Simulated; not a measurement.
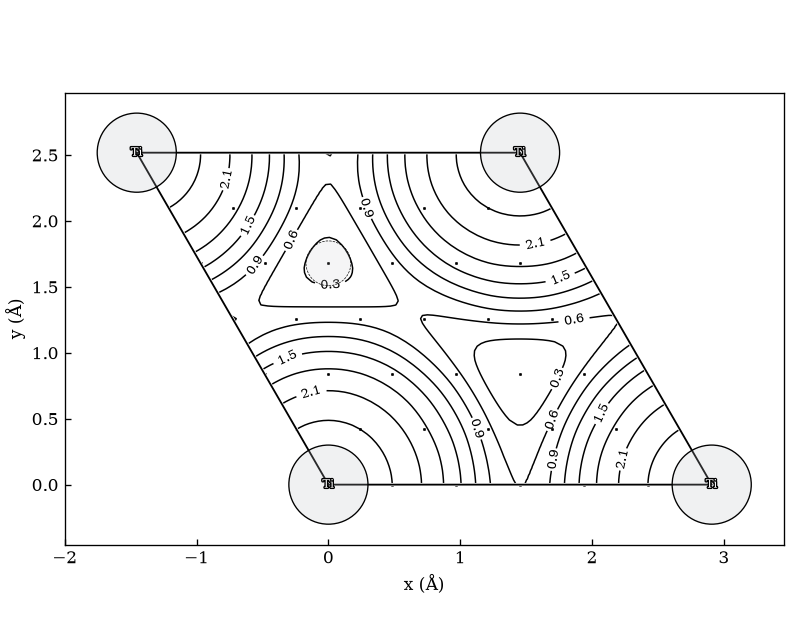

Energy landscape of O on a Ti(111) slab cut from the Fm-3m phase, its upper half relaxed before the scan (3 atoms of substrate and one adsorbate in a 1 × 1 cell). O is moved over the surface cell; relaxed at each place: the height of the adsorbate's atoms; substrate rigid; the origin of the map has the adsorbate above Ti3. Places are given modulo a cell vector. The map is drawn in real space over the plane of the surface. Grid: 6 × 6 points; 10 points were computed and 26 follow by symmetry. All energies are given in eV relative to the lowest grid point. With one adsorbate in each 1 × 1 cell, its nearest image is 2.9 Å away, so neighbouring adsorbates interact. The runs have no spin polarisation; a magnetic state may lie lower. The calculation used an electronic-structure code, DFT PBE, scalar-relativistic, plane waves, PAW. Settings: cutoff 420 eV, k-mesh 9×9×1, gaussian smearing 0.1 eV, no spin polarisation.

Drawn: contour lines labelled in eV, dots at the grid points, labelled circles for the atoms of the top layer and small ones for the second layer, the outline of one cell of the plane. Between grid points the surface is interpolated. 

Summarise what can be read from the map.

The lowest grid point is at a threefold hollow over a third-layer Ti atom, (4/6, 2/6) of the cell vectors. There is a further well near a threefold hollow over a second-layer Ti atom, (2/6, 4/6) of the cell vectors (0.20 eV above the lowest at that grid point). The highest grid point, the top site over a surface Ti atom, (0/6, 0/6) of the cell vectors, lies 2.68 eV above the lowest. On the interpolated surface the easiest way out of the lowest well to the well at a threefold hollow over a second-layer Ti atom, (2/6, 4/6) of the cell vectors passes a barrier of about 0.61 eV. At the lowest point the adsorbate has 3 Ti at 1.91 Å as nearest neighbours, at the highest 1 Ti at 1.60 Å. Its relaxed height above the top atom is 0.91 Å at the lowest and 1.60 Å at the highest point.

Each point was launched as `dft run input.yaml --threads 1 --pin off --max-ram 3072MiB --backend cpu --events-out ev --progress --plain --runs-dir out`. Time for the 10 points that were run: 11 min on 1 thread of Arm Neoverse V1, with other jobs on the host.

PAW datasets: the set soft_1.
